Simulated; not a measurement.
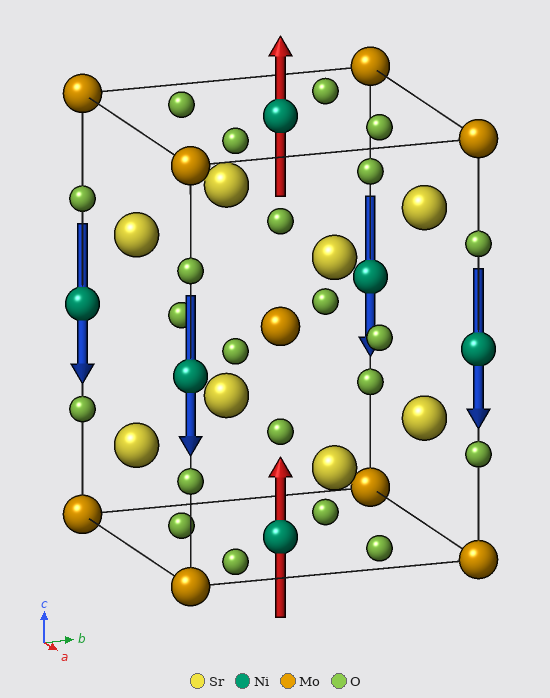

An orthographic spheres-only view of the structure, slightly off an axis. The outline marks the cell (the run's own, in a reduced setting). Arrows are the site magnetic moments above 0.25 μB (those induced on non-metal atoms are left out); longer means larger, and red and blue are up and down (without spin-orbit coupling the axis itself is arbitrary).

This is the lowest state found for Sr₂NiMoO₆. Setup: DFT, PAW plane waves, PBE+U; an energy cutoff of 420 eV, k-points about 0.38 Å⁻¹ apart, Gaussian smearing of 0.24 eV, U_eff = 1.66 eV on Mo d, U_eff = 2.56 eV on Ni d, collinear spins.

> Characterise the magnetic order.

Antiferromagnetic (within this cell). Site moments: 1 Ni +1.6 μB and 1 Ni −1.6 μB. The net spin moment of the whole cell is 0.0 μB.

The geometry is that of a structure as deposited in the Crystallography Open Database, scaled to 99.1 % of the listed volume, without relaxation. The program was used for an electronic-structure calculation on it.

At this level of theory the cell isn't at rest (force components up to 2.0 eV/Å), so its distances can differ from those at equilibrium, the more so the softer the solid, and its magnetic state may change on relaxation.

The run behind this (20 atoms in its input) took 60 s (wall time) on 4 threads (processor not recorded). The program was a development build.
